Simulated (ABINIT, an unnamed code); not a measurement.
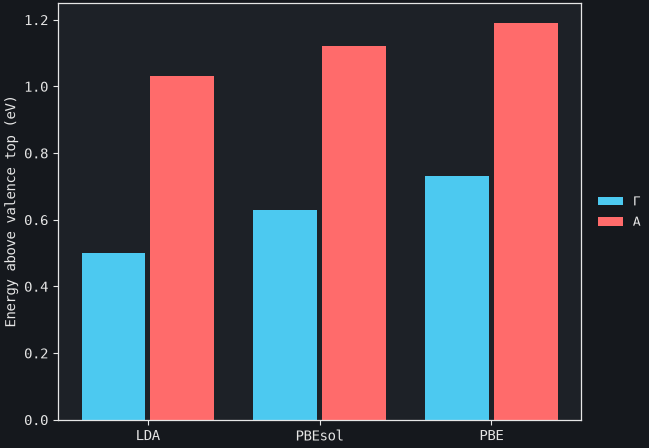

Lowest conduction level at each named k point, counted from the valence-band top at Γ, by several methods on one cell of InSe, space group P-6m2, 8 atoms in the cell; a = 4.047 Å, c = 18.052 Å (hexagonal axes). All runs are without spin-orbit coupling and carry no moments.

| method | program | Γ (eV) | A (eV) |
| --- | --- | --- | --- |
| LDA | unnamed code | 0.50 | 1.03 |
| PBEsol | ABINIT | 0.63 | 1.12 |
| PBE | unnamed code | 0.73 | 1.19 |

One method is left out: HSE06. Predict its row. It was run as: HSE06, unnamed-code PAW, 6×6×2 k mesh, 420 eV cutoff, Fermi-Dirac smearing of 0.05 eV (unnamed code).

Exact exchange opens the gap over the semilocal values shown, the highest of which is 0.73 eV (PBE) at Γ. HSE06 gives 1.47 eV at Γ and 1.90 eV at A, which is +0.74 eV from PBE at Γ.

Does HSE06 shift these levels rigidly from PBE?

The shifts are +0.74 eV at Γ and +0.71 eV at A, and at points that aren't plotted +0.60 eV (M) and +0.66 eV (L): over the named points that both runs hold, a spread of 0.14 eV on a mean of 0.68 eV, so one shift describes them only roughly.

How do the methods rank at Γ?

From low to high: LDA 0.50, PBEsol 0.63, PBE 0.73, HSE06 1.47 eV. Too close to rank are PBEsol against PBE (different programs, potentials, meshes and cutoffs).

Settings. LDA: unnamed-code PAW, 8×8×2 k mesh, 420 eV cutoff, Fermi-Dirac smearing of 0.05 eV (unnamed code). PBEsol: JTH PAW PBE v2.0, 7×7×2 k mesh, 599 eV cutoff, Fermi-Dirac smearing of 0.05 eV (ABINIT 10.8.3 (patched build)). PBE: unnamed-code PAW, 8×8×2 k mesh, 420 eV cutoff, Gaussian smearing of 0.011 eV (unnamed code).

The runs come from different programs and meshes, which adds differences of its own. Spin-orbit coupling is left out, which matters for In and Se. Most measured crystals of this composition in the Crystallography Open Database have another space group (No. 160). LDA, PBEsol and HSE06: the PAW data sets were made with another functional. LDA, GGA and most meta-GGA functionals understate gaps.

Wall time of the runs with 8 atoms in the input, where recorded: PBE single point, 12 s on 4 threads of Arm Neoverse N1; LDA band structure, 68 s on 4 threads of Arm Neoverse V2; HSE06 band structure, 5.7 min on one NVIDIA H100 GPU, with 2 threads of AMD EPYC 7R13 (Zen 3). This isn't a like-for-like benchmark. The hosts were shared, so the times are rough. The unnamed code was a development build.
